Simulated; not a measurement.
## Geometry relaxation of SnO₂ (part 2 of 2)

SnO₂ (12 atoms in the cell); DFT PBE, scalar-relativistic, plane waves, PAW, no spin polarisation; cutoff 420 eV, 6×6×6 k-mesh, Gaussian smearing of 0.02 eV. The structure comes from a database or a generator, so it may or may not be a known phase.

Geometry of the input (Å; fractional positions):
```
-3.2489  3.4145  3.4140
3.2489  -3.4145  3.4140
3.2489  3.4145  -3.4140
Sn 0.9964  0.7464  0.2500
Sn 0.0036  0.2536  0.7500
Sn 0.5000  0.0000  -0.0000
Sn 0.5000  0.5000  0.5000
O  0.1935  0.6962  0.0027
O  0.6976  0.2541  0.4435
O  0.1935  0.1908  0.4973
O  0.3106  0.2541  0.0565
O  0.6894  0.7459  0.9435
O  0.3024  0.7459  0.5565
O  0.8065  0.8092  0.5027
O  0.8065  0.3038  0.9973
```

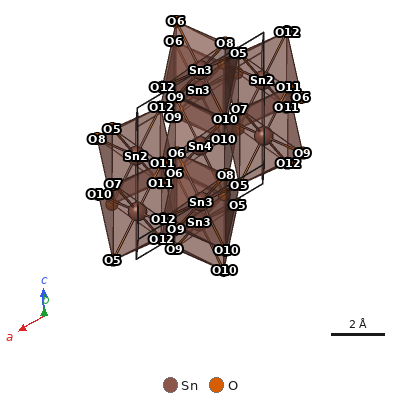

Figure 1. The geometry at step 3 of the log (polyhedral view of the cell of the calculation, seen at an oblique angle; polyhedra are completed across the faces of the cell; atoms are numbered from 1 in the order of the input).

### What the program printed, continued
```
Crystal: 12 atoms, lattice volume = 150.929 Å³
iter 1 solved again at ethr=1.64e-9 eV; its pass at ethr=3.10e-3 eV (dr2=1.71e-6 eV) is discarded
SCF iter   1: F=—  HF=-28635.938779 eV  |F-HF|=—  |Δ(HF+E_count)|=         —  Δρ=5.51e-5  dr2=2.21e-6  ethr=1.64e-9  ⟨swp⟩=3.1  Hψ=12329  notcnv=0
preconditioner: auto → Resta (q_TF=auto, 2.564 Å⁻¹)  ε∞=3.6  [insulator: Δε(μ)=0.680 eV  Ē_g=19.252 eV  σ=0.020 eV  W_gap=1.00  n_scr=42 (ndim 8)  ℏωp=30.8 eV  f_vac=0.037  D(μ)=0.00/eV (n_scr^D=0)  ε∞_Penn≈3.6]
SCF iter   2: F=—  HF=-28635.938850 eV  |F-HF|=—  |Δ(HF+E_count)|=   7.12e-5  Δρ=2.91e-5  dr2=6.40e-7  ethr=1.64e-9  ⟨swp⟩=2.3  Hψ=5065  notcnv=0
SCF iter   3: F=—  HF=-28635.938850 eV  |F-HF|=—  |Δ(HF+E_count)|=   2.78e-8  Δρ=8.53e-6  dr2=7.73e-8  ethr=6.15e-10  ⟨swp⟩=2.8  Hψ=5429  notcnv=0
SCF iter   4: F=-28635.938850 eV  HF=-28635.938850 eV  |F-HF|=4.73e-10  |Δ(HF+E_count)|=   1.33e-8  Δρ=1.90e-6  dr2=4.54e-9  ethr=1.75e-11  ⟨swp⟩=11.8  Hψ=19831  notcnv=0
SCF 6 converged in 4 iterations: F = -28635.938850 eV  dr2 = 4.54e-9
relax step   6: F+E_penalty+E_count = -28635.93884987 eV  Δ(F+E_penalty+E_count) = +2.931e-5 eV  max|allowed force component| = 1.969e-4 eV/Å  Δτ_max = 0.0002 Å  P = +0.001 GPa  Ω = 150.929 Å³  energy of the carried Pulay correction = -4.855e-5 eV  (4 SCF iters, dr2 threshold 1.82e-8 eV, accepted)
iter 1 solved again at ethr=7.15e-8 eV; its pass at ethr=3.10e-3 eV (dr2=7.44e-5 eV) is discarded
SCF iter   1: F=—  HF=-28635.938809 eV  |F-HF|=—  |Δ(HF+E_count)|=         —  Δρ=5.11e-6  dr2=1.44e-8  ethr=7.15e-8  ⟨swp⟩=3.9  Hψ=20807  notcnv=0
eigensolver tolerance schedule: the retry pair's looser diagonalisation over-reported the residual by 5167.65 of it (diagonalisation noise at 0.14 of the residual, at the tolerance the schedule requests for it); recorded, not acted on — ethr = c·dr2/N_el stays at c = 1.0e-1
SCF iter   2: F=—  HF=-28635.938881 eV  |F-HF|=—  |Δ(HF+E_count)|=   7.14e-5  Δρ=2.74e-6  dr2=5.11e-9  ethr=1.38e-11  ⟨swp⟩=3.8  Hψ=7711  notcnv=0
SCF iter   3: F=—  HF=-28635.938881 eV  |F-HF|=—  |Δ(HF+E_count)|=   1.66e-9  Δρ=1.46e-6  dr2=1.10e-9  ethr=4.91e-12  ⟨swp⟩=2.0  Hψ=3807  notcnv=0
SCF iter   4: F=—  HF=-28635.938881 eV  |F-HF|=—  |Δ(HF+E_count)|=   2.27e-9  Δρ=4.33e-7  dr2=1.92e-10  ethr=1.06e-12  ⟨swp⟩=2.0  Hψ=4522  notcnv=0
SCF iter   5: F=-28635.938881 eV  HF=-28635.938881 eV  |F-HF|=2.91e-11  |Δ(HF+E_count)|=  7.28e-12  Δρ=2.45e-7  dr2=6.62e-11  ethr=1.00e-12  ⟨swp⟩=8.1  Hψ=14730  notcnv=0
SCF 7 converged in 5 iterations: F = -28635.938881 eV  dr2 = 6.62e-11
relax step   7: F+E_penalty+E_count = -28635.93888076 eV  Δ(F+E_penalty+E_count) = -3.089e-5 eV  max|allowed force component| = 2.441e-4 eV/Å  Δτ_max = 0.0000 Å  P = +0.001 GPa  Ω = 150.929 Å³  stress off target by 5.71e-3 GPa  SCF on the basis re-selected at this cell (its energy is not comparable with the rows above)  (5 SCF iters)
basis re-selected at this cell: Δ(F+E_penalty+E_count) = -3.089e-5 eV, ΔP = +0.001 GPa vs the last step (what re-selecting the basis moved, of the pressure what is left beyond the Pulay correction that the steps carried, after the strain that the cell walked since its last selection, with what the two solves' SCF thresholds leave and, on support functions, any second-order correction that the steps lacked; it is no measure of the basis error at this ecutwfc). This SCF's stress stands 5.71e-3 GPa from its target on what of the cell is left free (relax.cell.stress_tol is 5.00e-2 GPa) and its largest allowed force component is 2.44e-4 eV/Å (relax.f_tol is 1.00e-2 eV/Å): within both
SCF converged after 5 iterations
Free energy (F): -28635.938881 eV
Harris-Foulkes:  -28635.938881 eV  (|F-HF|=2.91e-11)
Internal energy: -28635.938881 eV  (E = F + TS)
E sigma→0 (E₀):  -28635.938881 eV
Fermi energy:    9.081493 eV
--- Per-component energies (eV) ---
  E_band       = -309.481957
  E_kinetic    = 2155.972096
  E_local      = -5927.174232  (includes V_loc(G=0)·N_el)
  E_nonlocal   = 267.671737
  E_hartree    = 3047.915631
  E_xc         = -2106.477986
  E_vxc        = -1123.306004  (∫ρ·V_xc dr)
  E_paw        = -17856.700171  (= ΣΔE_a)
  E_vpaw       = -1778.496716  (= ΣTr[D̂ρ^β])
  E_aug_tail   = 0.019727  (compensation charges beyond the density's cutoff)
  E_ewald      = -8217.165683
  E_smearing   = -0.000000  (= −TS)
  E_closure    = -0.000000  (closes the sum)
  Σ components = -28635.938881   (vs F -28635.938881, Δ=0.00e0)
--- Forces (eV/Å), atoms counted from 1 ---
  atom   1  Sn     0.00000000     0.00000000     0.00000291
  atom   2  Sn     0.00000000     0.00000000    -0.00000291
  atom   3  Sn     0.00000000    -0.00000000     0.00000000
  atom   4  Sn     0.00000000    -0.00000000     0.00000000
  atom   5  O      0.00005968     0.00000000     0.00014548
  atom   6  O      0.00000000    -0.00024410    -0.00006266
  atom   7  O     -0.00005968     0.00000000     0.00014548
  atom   8  O      0.00000000     0.00024410    -0.00006266
  atom   9  O      0.00000000    -0.00024410     0.00006266
  atom  10  O      0.00000000     0.00024410     0.00006266
  atom  11  O      0.00005968     0.00000000    -0.00014548
  atom  12  O     -0.00005968     0.00000000    -0.00014548
  max |Σ_I F_I| component: 5.42e-20 eV/Å
--- Stress (GPa, compression-positive) ---
       -0.004133       0.000000       0.000000
        0.000000       0.005715       0.000000
        0.000000       0.000000       0.002188
  P = ⅓ Tr σ = 0.0013 GPa (0.013 kbar)
--- Band table (eV; the first three rows and the last of 46) ---
  k-point 0: bands = ["-12.2977", "-12.0912", "-12.0911", "-11.6688", "-11.6688", "-11.6400", "-11.4400", "-11.4141", "-11.4140", "-11.3413", "-11.3150", "-11.3077", "-11.3076", "-11.2601", "-11.2600", "-11.2461", "-11.2173", "-11.2172", "-11.2141", "-11.2140", "-9.9093", "-8.1986", "-8.1985", "-8.1971", "-8.1970", "-6.9851", "-6.9850", "-6.6819", "0.7837", "1.0076", "1.0076", "3.9723", "3.9723", "4.8498", "4.8498", "4.9716", "5.8407", "6.2358", "6.2360", "6.3164", "6.3164", "6.7620", "6.7744", "7.4918", "7.4919", "7.8271", "7.8272", "7.9637", "7.9638", "8.0055", "8.0055", "8.7414", "9.4216", "13.1050", "13.1052", "14.4456", "14.8204", "14.8204", "17.3674", "17.3676", "18.8829", "18.9669", "19.3184", "19.3185"]
  k-point 1: bands = ["-12.2507", "-12.1060", "-12.0539", "-11.6901", "-11.6325", "-11.6154", "-11.4753", "-11.4699", "-11.4261", "-11.3510", "-11.3102", "-11.3038", "-11.3029", "-11.2616", "-11.2601", "-11.2481", "-11.2372", "-11.2356", "-11.2229", "-11.2221", "-9.8291", "-8.3222", "-8.2050", "-8.1238", "-8.1104", "-7.0646", "-6.9845", "-6.7446", "0.8759", "1.1678", "1.2604", "4.1520", "4.1555", "4.5804", "4.9129", "5.0515", "5.2453", "5.9461", "6.1204", "6.1260", "6.2543", "6.8415", "7.0598", "7.2265", "7.2780", "7.7763", "7.7931", "7.8355", "7.9307", "7.9649", "8.0228", "8.6387", "10.2466", "13.2440", "13.3210", "14.4547", "15.1978", "15.2022", "17.2191", "17.5264", "18.3281", "18.9626", "19.2040", "19.3663"]
  k-point 2: bands = ["-12.1330", "-12.0942", "-11.9478", "-11.7575", "-11.7209", "-11.6138", "-11.5290", "-11.5212", "-11.3940", "-11.3500", "-11.3077", "-11.2980", "-11.2902", "-11.2862", "-11.2671", "-11.2669", "-11.2587", "-11.2539", "-11.2400", "-11.2396", "-9.5783", "-8.6937", "-8.1603", "-8.0183", "-7.8788", "-7.2806", "-6.9657", "-6.8689", "1.1597", "1.4939", "1.9381", "3.8423", "4.3514", "4.6550", "4.6672", "4.9712", "5.1121", "5.3050", "5.8166", "6.0035", "6.1071", "6.5130", "6.8199", "7.2035", "7.4807", "7.4925", "7.6549", "7.7444", "7.9049", "7.9967", "8.0846", "8.4458", "11.5846", "13.3309", "13.8610", "14.5106", "16.0695", "16.1159", "17.0197", "17.6751", "17.8067", "18.1891", "19.0900", "19.3218"]
  k-point 45: bands = ["-12.0812", "-12.0811", "-12.0574", "-12.0573", "-11.6551", "-11.6551", "-11.4170", "-11.4169", "-11.4160", "-11.4159", "-11.3059", "-11.3058", "-11.2748", "-11.2747", "-11.2649", "-11.2648", "-11.2224", "-11.2223", "-11.2132", "-11.2131", "-8.3468", "-8.3468", "-8.3021", "-8.3020", "-8.3012", "-8.3011", "-6.9154", "-6.9152", "1.7074", "1.7075", "3.2304", "3.2306", "4.6778", "4.6779", "5.0070", "5.0070", "5.0451", "5.0451", "5.8427", "5.8428", "6.1754", "6.1755", "6.8765", "6.8765", "7.2199", "7.2199", "7.4212", "7.4213", "7.5622", "7.5624", "7.8897", "7.8899", "13.0242", "13.0244", "14.3398", "14.3400", "15.9055", "15.9055", "18.1143", "18.1144", "19.0607", "19.0607", "19.1975", "19.1979"]
--- Relaxed structure (5 steps of the walk, 5 accepted, 2 SCFs on fresh bases) ---
  F+E_penalty+E_count = -28635.93888076 eV   max|allowed force component| = 2.441e-4 eV/Å   (the final SCF, on the basis selected at the relaxed cell)
  cell:  # Å, volume = 150.9288 Å³
    - [-3.2382539509530637, 3.413489469304593, 3.4135207876072293]
    - [3.2382539509530637, -3.413489469304593, 3.4135207876072293]
    - [3.2382539509530637, 3.413489469304593, -3.4135207876072293]
  atoms:
    - { symbol: Sn, position: [0.9999994768441086, 0.7499994768441086, 0.25] }
    - { symbol: Sn, position: [5.231558912188738e-7, 0.2500005231558914, 0.7500000000000001] }
    - { symbol: Sn, position: [0.4999999999999999, -5.551115123125783e-17, -2.7755575615628914e-17] }
    - { symbol: Sn, position: [0.4999999999999999, 0.49999999999999994, 0.5] }
    - { symbol: O, position: [0.19342047156636474, 0.6934207180587418, 2.4649237714835515e-7] }
    - { symbol: O, position: [0.6934247750874939, 0.25000254634024693, 0.44342222874724685] }
    - { symbol: O, position: [0.19342047156636477, 0.1934202250739876, 0.49999975350762277] }
    - { symbol: O, position: [0.30658031759300003, 0.25000254634024693, 0.05657777125275311] }
    - { symbol: O, position: [0.6934196824069998, 0.749997453659753, 0.9434222287472469] }
    - { symbol: O, position: [0.30657522491250605, 0.7499974536597529, 0.5565777712527531] }
    - { symbol: O, position: [0.806579528433635, 0.8065797749260123, 0.5000002464923771] }
    - { symbol: O, position: [0.8065795284336351, 0.306579281941258, 0.9999997535076227] }
```

### Trajectory as extended XYZ (Å, eV, eV/Å), 7 frames, from step=1 to step=7
```
12
Lattice="-3.2489 3.4145 3.4140 3.2489 -3.4145 3.4140 3.2489 3.4145 -3.4140" Properties=species:S:1:pos:R:3:forces:R:3 step=1 energy=-28635.93233 pressure_GPa=-0.82
Sn    0.0000    1.7072    5.0965    0.0000   0.0000   0.0590
Sn    3.2489    1.7072   -1.6824    0.0000   0.0000  -0.0590
Sn   -1.6244    1.7072    1.7070    0.0000   0.0000   0.0000
Sn    1.6244    1.7072    1.7070    0.0000   0.0000   0.0000
O     1.6421   -1.7072    3.0283   -0.0330   0.0000  -0.0311
O     0.0000    3.0287    1.7347    0.0000  -0.0317  -0.0327
O     1.6068    1.7072   -0.3858    0.0330   0.0000  -0.0311
O     0.0000    0.3858    1.7347    0.0000   0.0317  -0.0327
O     3.2489    3.0287    1.6793    0.0000  -0.0317   0.0327
O     3.2489    0.3858    1.6793    0.0000   0.0317   0.0327
O     1.6421    1.7072    3.7998   -0.0330   0.0000   0.0311
O     1.6068    5.1217    0.3858    0.0330   0.0000   0.0311
12
Lattice="-3.2384 3.4132 3.4132 3.2384 -3.4132 3.4132 3.2384 3.4132 -3.4132" Properties=species:S:1:pos:R:3:forces:R:3 step=2 energy=-28635.94016 pressure_GPa=-0.01
Sn    0.0000    1.7066    5.1051    0.0000   0.0000   0.0426
Sn    3.2384    1.7066   -1.6919    0.0000   0.0000  -0.0426
Sn   -1.6192    1.7066    1.7066    0.0000   0.0000   0.0000
Sn    1.6192    1.7066    1.7066    0.0000   0.0000   0.0000
O     1.6291   -1.7066    3.0286   -0.0126   0.0000  -0.0341
O     0.0000    3.0286    1.7222    0.0000  -0.0331  -0.0180
O     1.6093    1.7066   -0.3845    0.0126   0.0000  -0.0341
O     0.0000    0.3846    1.7222    0.0000   0.0331  -0.0180
O     3.2384    3.0286    1.6910    0.0000  -0.0331   0.0180
O     3.2384    0.3846    1.6910    0.0000   0.0331   0.0180
O     1.6291    1.7066    3.7977   -0.0126   0.0000   0.0341
O     1.6093    5.1199    0.3845    0.0126   0.0000   0.0341
12
Lattice="-3.2409 3.4100 3.4101 3.2409 -3.4100 3.4101 3.2409 3.4100 -3.4101" Properties=species:S:1:pos:R:3:forces:R:3 step=3 energy=-28635.94224 pressure_GPa=0.22
Sn    0.0000    1.7050    5.1118    0.0000   0.0000   0.0235
Sn    3.2409    1.7050   -1.7017    0.0000   0.0000  -0.0235
Sn   -1.6205    1.7050    1.7050    0.0000   0.0000   0.0000
Sn    1.6205    1.7050    1.7050    0.0000   0.0000   0.0000
O     1.6217   -1.7050    3.0232    0.0050   0.0000   0.0215
O     0.0000    3.0231    1.7064    0.0000   0.0217   0.0008
O     1.6193    1.7050   -0.3869   -0.0050   0.0000   0.0215
O     0.0000    0.3869    1.7064    0.0000  -0.0217   0.0008
O     3.2409    3.0231    1.7037    0.0000   0.0217  -0.0008
O     3.2409    0.3869    1.7037    0.0000  -0.0217  -0.0008
O     1.6217    1.7050    3.7970    0.0050   0.0000  -0.0215
O     1.6193    5.1149    0.3869   -0.0050   0.0000  -0.0215
12
Lattice="-3.2393 3.4129 3.4128 3.2393 -3.4129 3.4128 3.2393 3.4129 -3.4128" Properties=species:S:1:pos:R:3:forces:R:3 step=4 energy=-28635.94175 pressure_GPa=0.02
Sn    0.0000    1.7064    5.1191    0.0000   0.0000   0.0005
Sn    3.2393    1.7064   -1.7063    0.0000   0.0000  -0.0005
Sn   -1.6197    1.7064    1.7064    0.0000   0.0000   0.0000
Sn    1.6197    1.7064    1.7064    0.0000   0.0000   0.0000
O     1.6197   -1.7064    3.0267    0.0003   0.0000  -0.0029
O     0.0000    3.0268    1.7066    0.0000  -0.0027  -0.0003
O     1.6196    1.7064   -0.3861   -0.0003   0.0000  -0.0029
O     0.0000    0.3861    1.7066    0.0000   0.0027  -0.0003
O     3.2393    3.0268    1.7063    0.0000  -0.0027   0.0003
O     3.2393    0.3861    1.7063    0.0000   0.0027   0.0003
O     1.6197    1.7064    3.7989    0.0003   0.0000   0.0029
O     1.6196    5.1193    0.3861   -0.0003   0.0000   0.0029
12
Lattice="-3.2393 3.4129 3.4128 3.2393 -3.4129 3.4128 3.2393 3.4129 -3.4128" Properties=species:S:1:pos:R:3:forces:R:3 step=5 energy=-28635.93888 pressure_GPa=-0.01
Sn    0.0000    1.7064    5.1191    0.0000   0.0000   0.0007
Sn    3.2393    1.7064   -1.7063    0.0000   0.0000  -0.0007
Sn   -1.6197    1.7064    1.7064    0.0000   0.0000   0.0000
Sn    1.6197    1.7064    1.7064    0.0000   0.0000   0.0000
O     1.6197   -1.7064    3.0267    0.0003   0.0000  -0.0029
O     0.0000    3.0268    1.7066    0.0000  -0.0028  -0.0003
O     1.6196    1.7064   -0.3861   -0.0003   0.0000  -0.0029
O     0.0000    0.3861    1.7066    0.0000   0.0028  -0.0003
O     3.2393    3.0268    1.7063    0.0000  -0.0028   0.0003
O     3.2393    0.3861    1.7063    0.0000   0.0028   0.0003
O     1.6197    1.7064    3.7989    0.0003   0.0000   0.0029
O     1.6196    5.1193    0.3861   -0.0003   0.0000   0.0029
12
Lattice="-3.2383 3.4135 3.4135 3.2383 -3.4135 3.4135 3.2383 3.4135 -3.4135" Properties=species:S:1:pos:R:3:forces:R:3 step=6 energy=-28635.93885 pressure_GPa=0.00
Sn    0.0000    1.7067    5.1203    0.0000   0.0000   0.0000
Sn    3.2383    1.7067   -1.7068    0.0000   0.0000   0.0000
Sn   -1.6191    1.7067    1.7068    0.0000   0.0000   0.0000
Sn    1.6191    1.7067    1.7068    0.0000   0.0000   0.0000
O     1.6191   -1.7067    3.0272    0.0001   0.0000   0.0002
O     0.0000    3.0272    1.7068    0.0000  -0.0002  -0.0001
O     1.6191    1.7067   -0.3863   -0.0001   0.0000   0.0002
O     0.0000    0.3863    1.7068    0.0000   0.0002  -0.0001
O     3.2383    3.0272    1.7067    0.0000  -0.0002   0.0001
O     3.2383    0.3863    1.7067    0.0000   0.0002   0.0001
O     1.6191    1.7067    3.7998    0.0001   0.0000  -0.0002
O     1.6191    5.1202    0.3863   -0.0001   0.0000  -0.0002
12
Lattice="-3.2383 3.4135 3.4135 3.2383 -3.4135 3.4135 3.2383 3.4135 -3.4135" Properties=species:S:1:pos:R:3:forces:R:3 step=7 energy=-28635.93888 pressure_GPa=0.00
Sn    0.0000    1.7067    5.1203    0.0000   0.0000   0.0000
Sn    3.2383    1.7067   -1.7068    0.0000   0.0000   0.0000
Sn   -1.6191    1.7067    1.7068    0.0000   0.0000   0.0000
Sn    1.6191    1.7067    1.7068    0.0000   0.0000   0.0000
O     1.6191   -1.7067    3.0272    0.0001   0.0000   0.0001
O     0.0000    3.0272    1.7068    0.0000  -0.0002  -0.0001
O     1.6191    1.7067   -0.3863   -0.0001   0.0000   0.0001
O     0.0000    0.3863    1.7068    0.0000   0.0002  -0.0001
O     3.2383    3.0272    1.7067    0.0000  -0.0002   0.0001
O     3.2383    0.3863    1.7067    0.0000   0.0002   0.0001
O     1.6191    1.7067    3.7998    0.0001   0.0000  -0.0001
O     1.6191    5.1202    0.3863   -0.0001   0.0000  -0.0001
```

### Key numbers

- outcome: converged
- space group (tolerance 0.01 Å): Imma (74) → P4₂/mnm (136)
- electrons treated: 104
- free energy: −28635.9389 eV
- Fermi energy: 9.081 eV
- gap on the k-point mesh: 0.68 eV
- pressure: 0.00 GPa
- final volume: 150.93 Å³
- largest force (length of the vector) at the end: under 0.001 eV/Å
- final cell: a = 5.813 Å, b = 5.813 Å, c = 5.813 Å, α = 112.29°, β = 108.08°, γ = 108.08°
- hardware: 1 thread of Arm Neoverse V1, 24 GiB of memory available, shared host
- wall time: 3.9 min
- peak memory: 0.61 GiB
